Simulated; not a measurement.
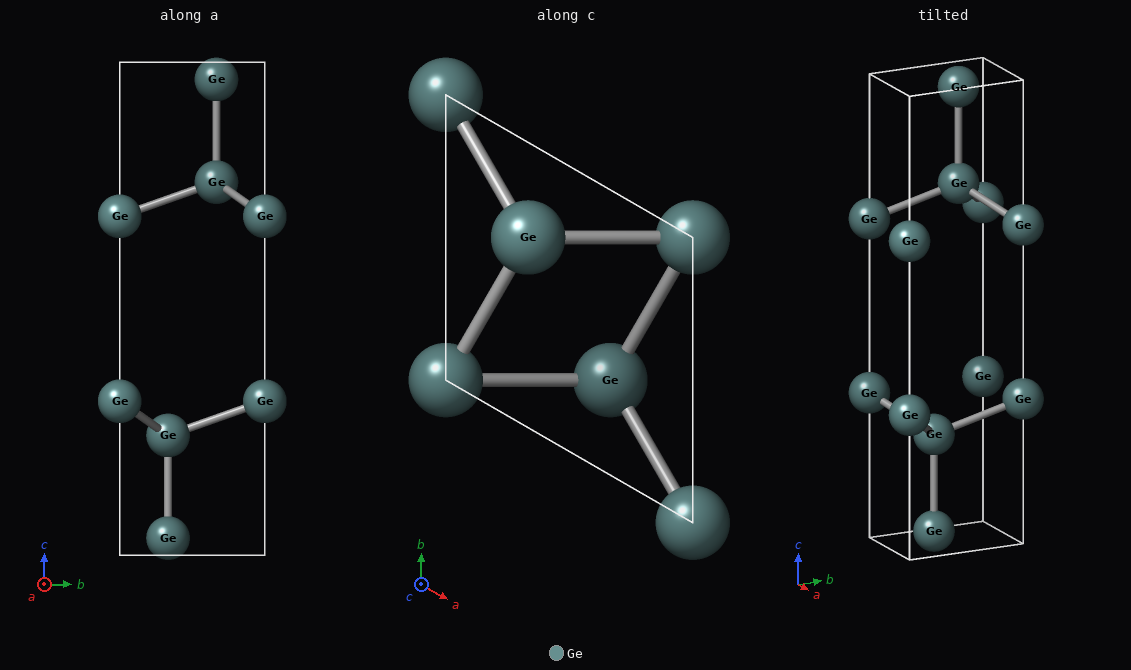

Structure drawing (ball-and-stick), viewed along the a axis, along the c axis and slightly off an axis. Atoms at the boundary of the conventional unit cell (the box) are drawn once for each face, edge or corner they touch.

Question: How many atoms does the box hold, once sharing is allowed for?

Answer: 6 (germanium), counting shared atoms by their share.

Question: What lattice type does the structure have?

Answer: Primitive hexagonal lattice; the crystal system is trigonal.

Question: What is the Hermann-Mauguin symbol of the space group?

Answer: P-3m1 (No. 164), with Ge on 2d, Ge on 2d and Ge on 2c.

Question: Describe the connectivity.

Answer: The contacts within bonding distance build Ge layers parallel to (001).

Starting structure: a measured structure from the Crystallography Open Database. The crystal was then opened or pressed together across a cut. It went into a calculation with the program.

Run time: the PBE single point behind this (6 atoms in its input) needed 82 s of wall time on 2 threads of Intel Xeon at 2.5 GHz (Skylake/Cascade Lake), with a peak memory of 1.2 GiB. The host was shared, and the program was a development build.
